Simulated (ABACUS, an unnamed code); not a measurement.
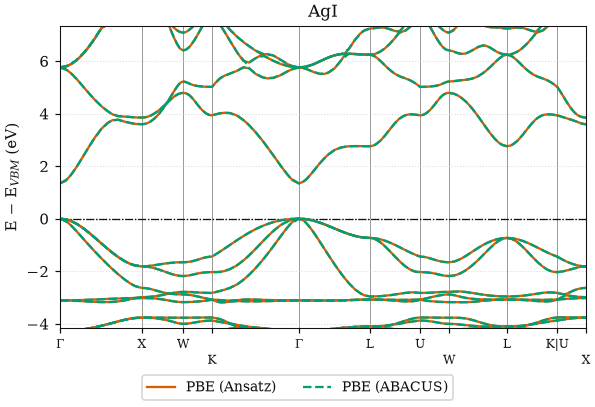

Band structures of zincblende AgI, space group F-43m (No. 216), 2 atoms in the primitive cell (cubic a = 6.473 Å), by two programs with one functional on the same cell. Each is counted from its own valence-band top.

Question: How do the runs compare?

Answer: The gap hardly changes: PBE (unnamed code) gives a gap of 1.34 eV along the path and PBE (ABACUS) gives a gap of 1.34 eV along the path.

Settings. PBE (unnamed code): unnamed-code PAW, no spin polarisation, no spin-orbit coupling, 7×7×7 k mesh, 420 eV cutoff, Fermi-Dirac smearing of 0.05 eV (unnamed code). PBE (ABACUS): unnamed-code NC PBE, no spin polarisation, no spin-orbit coupling, 966 eV cutoff, Fermi-Dirac smearing of 0.05 eV (ABACUS).

Spin-orbit coupling is left out, which matters for I. LDA, GGA and most meta-GGA functionals understate gaps. PBE (ABACUS): the density is read from an earlier self-consistent run, whose mesh may be coarse.

Wall times with 2 atoms in the input: PBE band structure in the unnamed code, 7.8 s on one thread of Intel Xeon at 2.3 GHz. Time covers all that its run computed. The hosts were shared with other jobs. The unnamed code was a development build.
